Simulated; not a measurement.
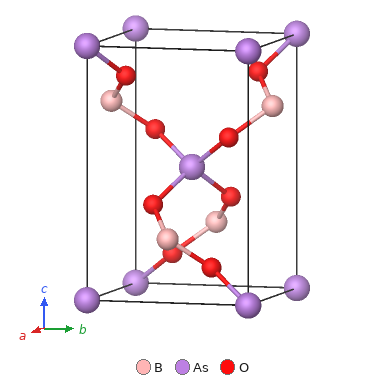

System: BAsO₄, space group I-4 (No. 82). The picture shows the conventional cell.

Structure:
```
B As O
1.0
    -2.24280    2.24280    3.40677
     2.24280   -2.24280    3.40677
     2.24280    2.24280   -3.40677
B As O
1 1 4
Cartesian
  0.0000 2.2428 1.7034
  0.0000 0.0000 0.0000
  0.7082 1.2357 0.9028
  -1.0071 1.5346 2.5040
  1.5346 1.0071 4.3096
  3.2499 0.7082 -0.9028
```

Input of one of the runs behind the figure:
```
crystal:
  lattice:
    - [-2.238220207, 2.238220207, 3.4260340661]
    - [2.238220207, -2.238220207, 3.4260340661]
    - [2.238220207, 2.238220207, -3.4260340661]
  atoms:
    - { symbol: B, position: [0.75, 0.25, 0.5] }
    - { symbol: As, position: [0.0, 0.0, 0.0] }
    - { symbol: O, position: [0.4079583327, 0.2903576067, 0.4326879633] }
    - { symbol: O, position: [0.7096423933, 0.1423303565, 0.1176007259] }
    - { symbol: O, position: [0.8576696435, 0.9752703694, 0.5673120367] }
    - { symbol: O, position: [0.0247296306, 0.5920416673, 0.8823992741] }
basis:
  ecutwfc: 500
kpoints:
  mp_grid: { grid: [8, 8, 8] }
hamiltonian:
  xc: r2scan
scf:
  occupations: { method: gaussian, width: 0.02 }
output:
  forces: true
  stress: true
  eigenvalues: true
  write_density: true
  write_potential: true
  elf: true
  volumetric_format: npy
relax:
  adjacent_minimum: "off"
  f_tol: 0.005
  max_steps: 80
  cell: { stress_tol: 0.05 }
```

Command:
```bash
dft run input.yaml --threads 1 --pin off --max-ram 2560MiB --backend cpu --events-out ev --progress --plain --runs-dir out
```

Method: third-order Birch-Murnaghan fit to density functional energies at scaled volumes of the given relaxed cell, shape and atoms relaxed at each volume (as far as symmetry leaves them free); energies count from the fitted minimum; plane waves with PAW datasets, Γ-centred k mesh. Level: r2SCAN, no spin polarisation.

- wave cutoff: 500 eV
- k mesh: 8×8×8
- occupations: Gaussian
- smearing width: 0.02 eV

Predict the energy above the minimum against volume. The volume takes the values 10.739, 11.082, 11.424, 11.767, 12.110 Å³/atom.

A third-order Birch–Murnaghan fit gives V0 = 11.42 Å³/atom, B0 = 55.6 GPa. The energy above the minimum is 7.7 meV/atom at volume 10.739 Å³/atom and 6.6 meV/atom at 12.110 Å³/atom; the lowest computed point is at volume 11.424 Å³/atom (0.0 meV/atom), and no other minimum shows.

```json
{"volume (Å³/atom)": "10.739", "energy above the minimum (meV/atom)": "7.7"}
{"volume (Å³/atom)": "11.082", "energy above the minimum (meV/atom)": "1.9"}
{"volume (Å³/atom)": "11.424", "energy above the minimum (meV/atom)": "0.0"}
{"volume (Å³/atom)": "11.767", "energy above the minimum (meV/atom)": "1.7"}
{"volume (Å³/atom)": "12.110", "energy above the minimum (meV/atom)": "6.6"}
```

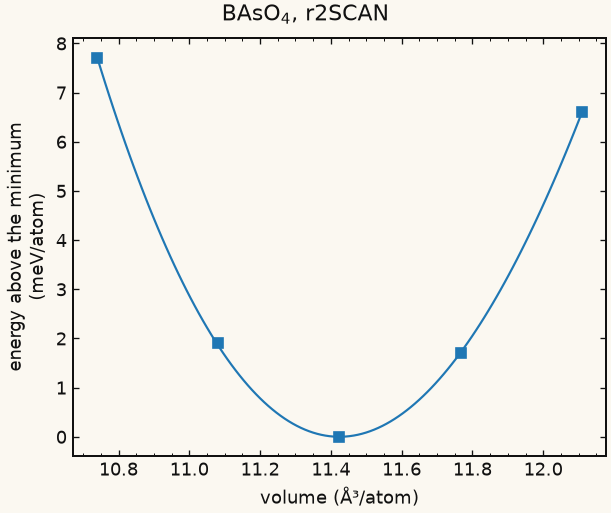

Wall time of the runs with 6 atoms in the input, where recorded: r2SCAN cell relaxation, 2.4 min on one thread of Arm Neoverse V1; r2SCAN fixed-volume relaxation (4 runs), 2.7 to 3.4 min each on one thread of Intel Xeon Platinum 8259CL (Skylake/Cascade Lake). The times give a sense of scale, and aren't a controlled comparison. The hosts were shared, so the times are rough. The program was a development build.
